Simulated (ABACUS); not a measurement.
Electronic-structure run of HgS (part 1 of 2)

HgS (P3₂21, 6 atoms in the cell), computed with Kohn-Sham DFT of a periodic cell, PBEsol, SPMS ONCV 1.0 PBE, no spin polarisation (ABACUS 3.10.1).

The structure derives from an entry of the Crystallography Open Database.

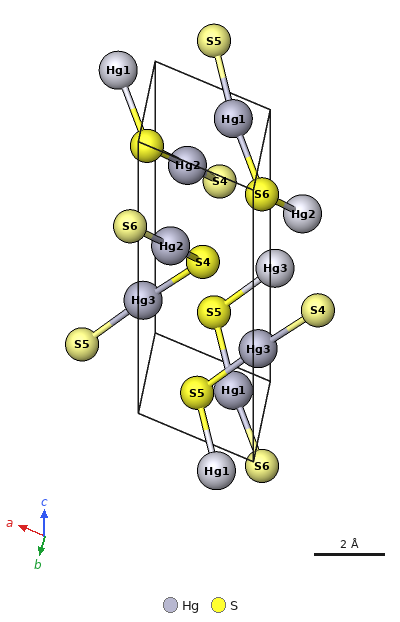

Figure 1. The input geometry (ball-and-stick view of the cell of the calculation, seen at an oblique angle; neighbours outside the cell are drawn fainter; atoms are numbered from 1 in the order of the input). An atom can appear more than once, as a periodic image.

## Results in brief

| quantity | value |
| --- | --- |
| outcome | converged |
| space group (tolerance 0.01 Å) | P3₂21 (154) |
| electrons treated | 78 |
| free energy | −14221.4312 eV |
| Fermi energy | 9.681 eV |
| gap on the k-point mesh | 1.37 eV |
| pressure | 0.46 GPa |
| largest force (length of the vector) | 0.169 eV/Å |
| hardware | 4 threads of Intel Xeon @ 2.50GHz (Skylake/Cascade Lake), 189 GiB of memory available, shared host |

## Remarks

Spin–orbit coupling is left out, which matters for Hg.

## Input file
```python
"""ABACUS run from a structure file: ASE reads it, the script writes STRU, KPT and INPUT."""
import re
import subprocess
import spglib
from ase import Atoms
from ase.io import read
from ase.units import Bohr

atoms = read("HgS.cif")
cell, frac, numbers = spglib.standardize_cell((atoms.cell[:], atoms.get_scaled_positions(), atoms.numbers), to_primitive=True, symprec=1e-4)
atoms = Atoms(numbers=numbers, cell=cell, scaled_positions=frac, pbc=True)  # the primitive cell
atoms = atoms[(-atoms.numbers).argsort(kind="stable")]  # ABACUS lists atoms element by element
pseudo = {'Hg': '80_Hg_20_1.9_2.5_pbe_n_v1.0.upf', 'S': '16_S_6_1.8_1.9_pbe_n_v1.0.upf'}
orbital = {}
magmoms = None
kmesh = [6, 6, 2]
params = {
    'suffix': 'HgS',
    'calculation': 'scf',
    'basis_type': 'pw',
    'pseudo_dir': './',
    'symmetry': 1,
    'dft_functional': 'pbesol',
    'ecutwfc': 66,
    'pseudo_rcut': 7,
    'nspin': 1,
    'nbands': 53,
    'ks_solver': 'dav',
    'smearing_method': 'fd',
    'smearing_sigma': 0.00367493,
    'scf_thr': 1e-08,
    'scf_nmax': 100,
    'mixing_type': 'broyden',
    'mixing_beta': 0.7,
    'cal_force': 1,
    'cal_stress': 1,
    'out_chg': 1,
    'kpar': 4,
}

symbols = atoms.get_chemical_symbols()
elements = list(dict.fromkeys(symbols))
lines = ["ATOMIC_SPECIES"] + [f"{e} {atoms.get_masses()[symbols.index(e)]:.4f} {pseudo[e]}" for e in elements]
if orbital:
    lines += ["", "NUMERICAL_ORBITAL"] + [orbital[e] for e in elements]
lines += ["", "LATTICE_CONSTANT", f"{1 / Bohr:.10f}", "", "LATTICE_VECTORS"]
lines += [" ".join(f"{x:.10f}" for x in v) for v in atoms.cell]
lines += ["", "ATOMIC_POSITIONS", "Direct"]
for e in elements:
    lines += ["", e, "0.0", str(symbols.count(e))]
    for i, p in enumerate(atoms.get_scaled_positions(wrap=False)):
        if symbols[i] == e:
            mag = "" if magmoms is None else " mag " + " ".join(str(x) for x in (magmoms[i] if isinstance(magmoms[i], list) else [magmoms[i]]))
            lines.append(" ".join(f"{x:.10f}" for x in p) + " 1 1 1" + mag)
open("STRU", "w").write("\n".join(lines) + "\n")
open("KPT", "w").write("K_POINTS\n0\nGamma\n%d %d %d 0 0 0\n" % tuple(kmesh))
open("INPUT", "w").write("INPUT_PARAMETERS\n" + "".join(f"{k:<20s}{v}\n" for k, v in params.items()))

done = subprocess.run(['mpirun', '-np', '4', 'abacus'])
if done.returncode:
    raise SystemExit(done.returncode)
log = open("OUT.HgS/running_scf.log").read()
print("final energy (eV):", re.findall(r"FINAL_ETOT_IS (\S+)", log))
```

## File HgS.cif
```
data_HgS
_cell_length_a 4.14500000
_cell_length_b 4.14500000
_cell_length_c 9.49600000
_cell_angle_alpha 90.00000000
_cell_angle_beta 90.00000000
_cell_angle_gamma 120.00000000
_space_group_name_H-M_alt 'P3_221'
_space_group_name_Hall 'P 32 2"'
_space_group_IT_number 154
loop_
_space_group_symop_operation_xyz
'x,y,z'
'-y,x-y,z+2/3'
'-x+y,-x,z+1/3'
'y,x,-z'
'x-y,-y,-z+1/3'
'-x,-x+y,-z+2/3'
loop_
_atom_site_label
_atom_site_type_symbol
_atom_site_symmetry_multiplicity
_atom_site_Wyckoff_symbol
_atom_site_fract_x
_atom_site_fract_y
_atom_site_fract_z
_atom_site_occupancy
Hg1 Hg 3 a 0.2802000000 0.2802000000 0.0000000000 1
S1 S 3 b 0.5111000000 0.5111000000 0.5000000000 1
```

## File INPUT
```
INPUT_PARAMETERS
suffix              HgS
calculation         scf
basis_type          pw
pseudo_dir          ./
symmetry            1
dft_functional      pbesol
ecutwfc             66
pseudo_rcut         7
nspin               1
nbands              53
ks_solver           dav
smearing_method     fd
smearing_sigma      0.00367493
scf_thr             1e-08
scf_nmax            100
mixing_type         broyden
mixing_beta         0.7
cal_force           1
cal_stress          1
out_chg             1
kpar                4
```

## File STRU
```
ATOMIC_SPECIES
Hg 200.5920 80_Hg_20_1.9_2.5_pbe_n_v1.0.upf
S 32.0600 16_S_6_1.8_1.9_pbe_n_v1.0.upf

LATTICE_CONSTANT
1.8897261258

LATTICE_VECTORS
4.1450000000 0.0000000000 0.0000000000
-2.0725000000 3.5896752987 0.0000000000
0.0000000000 0.0000000000 9.4960000000

ATOMIC_POSITIONS
Direct

Hg
0.0
3
0.2802000000 0.2802000000 0.0000000000 1 1 1
0.7198000000 0.0000000000 0.6666666667 1 1 1
0.0000000000 0.7198000000 0.3333333333 1 1 1

S
0.0
3
0.5111000000 0.5111000000 0.5000000000 1 1 1
0.4889000000 0.0000000000 0.1666666667 1 1 1
-0.0000000000 0.4889000000 0.8333333333 1 1 1
```

## File KPT
```
K_POINTS
0
Gamma
6 6 2 0 0 0
```

Launched with:
```bash
OMP_NUM_THREADS=1 python run_abacus.py > log
```

## Log
```
ABACUS v3.10.1

               Atomic-orbital Based Ab-initio Computation at UStc

 ------------------------------------------------------------------------------------

 READING GENERAL INFORMATION
                           global_out_dir = OUT.HgS/
                           global_in_card = INPUT
                               pseudo_dir = ./
                              orbital_dir =
                                    DSIZE = 4
                                    GSIZE = 1

 READING UNITCELL INFORMATION
                                    ntype = 2
                  lattice constant (Bohr) = 1.88973
              lattice constant (Angstrom) = 1

 READING ATOM TYPE 1
                               atom label = Hg
                      L=0, number of zeta = 1
                      L=1, number of zeta = 1
                      L=2, number of zeta = 1
             number of atom for this type = 3

 READING ATOM TYPE 2
                               atom label = S
                      L=0, number of zeta = 1
                      L=1, number of zeta = 1
                      L=2, number of zeta = 1
             number of atom for this type = 3

                        TOTAL ATOM NUMBER = 6
DIRECT COORDINATES
    atom                   x                   y                   z     mag                  vx                  vy                  vz
taud_Hg1            0.2802000000        0.2802000000        0.0000000000  0.0000        0.0000000000        0.0000000000        0.0000000000
taud_Hg2            0.7198000000        0.0000000000        0.6666666667  0.0000        0.0000000000        0.0000000000        0.0000000000
taud_Hg3            0.0000000000        0.7198000000        0.3333333333  0.0000        0.0000000000        0.0000000000        0.0000000000
taud_S1            0.5111000000        0.5111000000        0.5000000000  0.0000        0.0000000000        0.0000000000        0.0000000000
taud_S2            0.4889000000        0.0000000000        0.1666666667  0.0000        0.0000000000        0.0000000000        0.0000000000
taud_S3            0.0000000000        0.4889000000        0.8333333333  0.0000        0.0000000000        0.0000000000        0.0000000000

                          Volume (Bohr^3) = 953.492
                             Volume (A^3) = 141.293

 Lattice vectors: (Cartesian coordinate: in unit of a_0)
               +4.145                  +0                  +0
              -2.0725            +3.58968                  +0
                   +0                  +0              +9.496
 Reciprocal vectors: (Cartesian coordinate: in unit of 2 pi/a_0)
            +0.241255           +0.139288                  -0
                   -0           +0.278577                  -0
                   +0                  -0           +0.105307
 The esolver type has been set to : ksdft_pw

                PAO radial cut off (Bohr) = 7

 Read in pseudopotential file is 80_Hg_20_1.9_2.5_pbe_n_v1.0.upf
                     pseudopotential type = NC
          exchange-correlation functional = PBE
                 nonlocal core correction = 1
                        valence electrons = 20
                                     lmax = 3
                           number of zeta = 4
                     number of projectors = 7
                           L of projector = 0
                           L of projector = 0
                           L of projector = 1
                           L of projector = 1
                           L of projector = 2
                           L of projector = 2
                           L of projector = 3
 XC functional updated to : pbesol
          exchange-correlation functional = PBESOL
                PAO radial cut off (Bohr) = 7

 Read in pseudopotential file is 16_S_6_1.8_1.9_pbe_n_v1.0.upf
                     pseudopotential type = NC
          exchange-correlation functional = PBE
                 nonlocal core correction = 1
                        valence electrons = 6
                                     lmax = 2
                           number of zeta = 2
                     number of projectors = 6
                           L of projector = 0
                           L of projector = 0
                           L of projector = 1
                           L of projector = 1
                           L of projector = 2
                           L of projector = 2
 XC functional updated to : pbesol
          exchange-correlation functional = PBESOL
     initial pseudo atomic orbital number = 42

 SETUP THE ELECTRONS NUMBER
            electron number of element Hg = 20
      total electron number of element Hg = 60
             electron number of element S = 6
       total electron number of element S = 18
            AUTOSET number of electrons:  = 78
                           occupied bands = 39
                                   NBANDS = 53
                                   NLOCAL = 54

%%%%%%%%%%%%%%%%%%%%%%%%%%%%%%%%%%%%%%%%%%%%%%%%%%%%%%%%%%%%%%%%%%%%%%%%%%%%%%%%%%%%%%%%%%%%%%%%%%%%%%%%%%
 Warning: the number of valence electrons in pseudopotential > 12 for Hg: [Xe] 4f14 5d10 6s2
 Pseudopotentials with additional electrons can yield (more) accurate outcomes, but may be less efficient.
 If you're confident that your chosen pseudopotential is appropriate, you can safely ignore this warning.
%%%%%%%%%%%%%%%%%%%%%%%%%%%%%%%%%%%%%%%%%%%%%%%%%%%%%%%%%%%%%%%%%%%%%%%%%%%%%%%%%%%%%%%%%%%%%%%%%%%%%%%%%%

 SETUP THE PLANE WAVE BASIS
 energy cutoff for charge/potential (unit:Ry) = 264
            fft grid for charge/potential = [ 45, 45, 96 ]
                        fft grid division = [ 1, 1, 1 ]
        big fft grid for charge/potential = [ 45, 45, 96 ]
                                     nbxx = 194400
                                     nrxx = 194400

 SETUP PLANE WAVES FOR CHARGE/POTENTIAL
                    number of plane waves = 69099
                         number of sticks = 1123

 PARALLEL PW FOR CHARGE/POTENTIAL
     PROC   COLUMNS(POT)             PW
        1           1123          69099
 --------------- sum -------------------
        1           1123          69099
                            number of |g| = 3159
                                  max |g| = 23.8754
                                  min |g| = 0

----------- Double Check Mixing Parameters Begin ------------
mixing_type: broyden
mixing_beta: 0.7
mixing_gg0: 1
mixing_gg0_min: 0.1
mixing_ndim: 8
----------- Double Check Mixing Parameters End ------------

 LATTICE VECTORS: (CARTESIAN COORDINATE: IN UNIT OF A0)
               +4.145                  +0                  +0
              -2.0725            +3.58968                  +0
                   +0                  +0              +9.496
                       right hand lattice = 1
                                   NORM_A = 4.145
                                   NORM_B = 4.145
                                   NORM_C = 9.496
                           ALPHA (DEGREE) = 90
                           BETA  (DEGREE) = 90
                           GAMMA (DEGREE) = 120

 The lattice vectors have been changed (STRU_SIMPLE.cif)

(for optimal symmetric configuration:)
                             BRAVAIS TYPE = 4
                     BRAVAIS LATTICE NAME = 04. Hexagonal cell
                                    ibrav = 4
                                    IBRAV = 4
                                  BRAVAIS = HEXAGONAL CELL
                       LATTICE CONSTANT A = 4.145
                                C/A RATIO = 2.29095
Original cell was already a primitive cell.
                        ROTATION MATRICES = 24
              PURE POINT GROUP OPERATIONS = 2
                   SPACE GROUP OPERATIONS = 6
                                       C2 = 1
                                       C3 = 0
                                       C4 = 0
                                       C6 = 0
                                       S1 = 0
                                       S3 = 0
                                       S4 = 0
                                       S6 = 0
                              POINT GROUP = C_2
                                       C2 = 3
                                       C3 = 2
                                       C4 = 0
                                       C6 = 0
                                       S1 = 0
                                       S3 = 0
                                       S4 = 0
                                       S6 = 0
               POINT GROUP IN SPACE GROUP = D_3

 SETUP K-POINTS
                                    nspin = 1
                   Input type of k points = Monkhorst-Pack(Gamma)
                                   nkstot = 72
                       right hand lattice = 1
(for reciprocal lattice: )
                             BRAVAIS TYPE = 4
                     BRAVAIS LATTICE NAME = 04. Hexagonal cell
                                    ibrav = 4
                       right hand lattice = 1
(for k-lattice: )
                             BRAVAIS TYPE = 4
                     BRAVAIS LATTICE NAME = 04. Hexagonal cell
                                    ibrav = 4
                       right hand lattice = 1
                        ROTATION MATRICES = 24
                               nkstot_ibz = 14
K-POINTS REDUCTION ACCORDING TO SYMMETRY
     IBZ    DIRECT_X    DIRECT_Y    DIRECT_Z  WEIGHT  ibz2bz
       1  0.00000000  0.00000000  0.00000000  0.0139       0
       2 -0.16666667  0.16666667  0.00000000  0.0833       1
       3 -0.33333333  0.33333333  0.00000000  0.0833       2
       4  0.50000000  0.50000000  0.00000000  0.0417       3
       5 -0.16666667  0.33333333  0.00000000  0.0833       7
       6  0.50000000  0.33333333  0.00000000  0.1667       8
       7  0.33333333  0.33333333  0.00000000  0.0278      14
       8  0.00000000  0.00000000  0.50000000  0.0139      36
       9 -0.16666667  0.16666667  0.50000000  0.0833      37
      10 -0.33333333  0.33333333  0.50000000  0.0833      38
      11  0.50000000  0.50000000  0.50000000  0.0417      39
      12 -0.16666667  0.33333333  0.50000000  0.0833      43
      13  0.50000000  0.33333333  0.50000000  0.1667      44
      14  0.33333333  0.33333333  0.50000000  0.0278      50

                               nkstot now = 14
[... K-POINTS DIRECT COORDINATES: 14 rows ...]

           k-point number in this process = 4
       minimum distributed K point number = 3
[... stars of the k points ...]

[... K-POINTS CARTESIAN COORDINATES: 4 rows ...]

[... K-POINTS DIRECT COORDINATES: 4 rows ...]

 SETUP PLANE WAVES FOR WAVE FUNCTIONS
     energy cutoff for wavefunc (unit:Ry) = 66
              fft grid for wave functions = [ 45, 45, 96 ]
                    number of plane waves = 11343
                         number of sticks = 337

 PARALLEL PW FOR WAVE FUNCTIONS
     PROC   COLUMNS(POT)             PW
        1            337          11343
 --------------- sum -------------------
        1            337          11343

 SETUP NONLOCAL PSEUDOPOTENTIALS IN PLANE WAVE BASIS
 Hg non-local projectors:
 projector 1 L=0
 projector 2 L=0
 projector 3 L=1
 projector 4 L=1
 projector 5 L=2
 projector 6 L=2
 projector 7 L=3
 S non-local projectors:
 projector 1 L=0
 projector 2 L=0
 projector 3 L=1
 projector 4 L=1
 projector 5 L=2
 projector 6 L=2
      TOTAL NUMBER OF NONLOCAL PROJECTORS = 129

 Init Non-Local PseudoPotential table :
 Init Non-Local-Pseudopotential done.

                                     npwx = 8648

 Make real space PAO into reciprocal space.
       max mesh points in Pseudopotential = 701
     dq(describe PAO in reciprocal space) = 0.01
                                    max q = 979

 number of pseudo atomic orbitals for Hg is 4
WARNING: norm of atomic wavefunction # 3 of atomic type Hg is 0.999986, renormalized
WARNING: norm of atomic wavefunction # 4 of atomic type Hg is 0.998859, renormalized

 number of pseudo atomic orbitals for S is 2
WARNING: norm of atomic wavefunction # 1 of atomic type S is 0.999996, renormalized
WARNING: norm of atomic wavefunction # 2 of atomic type S is 0.999693, renormalized

 -------------------------------------------
 SELF-CONSISTENT
 -------------------------------------------
                                 init_chg = atomic

 PW ALGORITHM --------------- ION=   1  ELEC=   1--------------------------------

 Notice: Threshold on eigenvalues was too large.
 hsover_error=0.78 > DRHO=0.377512
 Origin diag ethr = 0.01
 New diag ethr = 0.00048399

 Density error is 0.379479432924
                          Error Threshold = 0.000483989818468
----------------------------------------------------------
     Energy           Rydberg                 eV
```
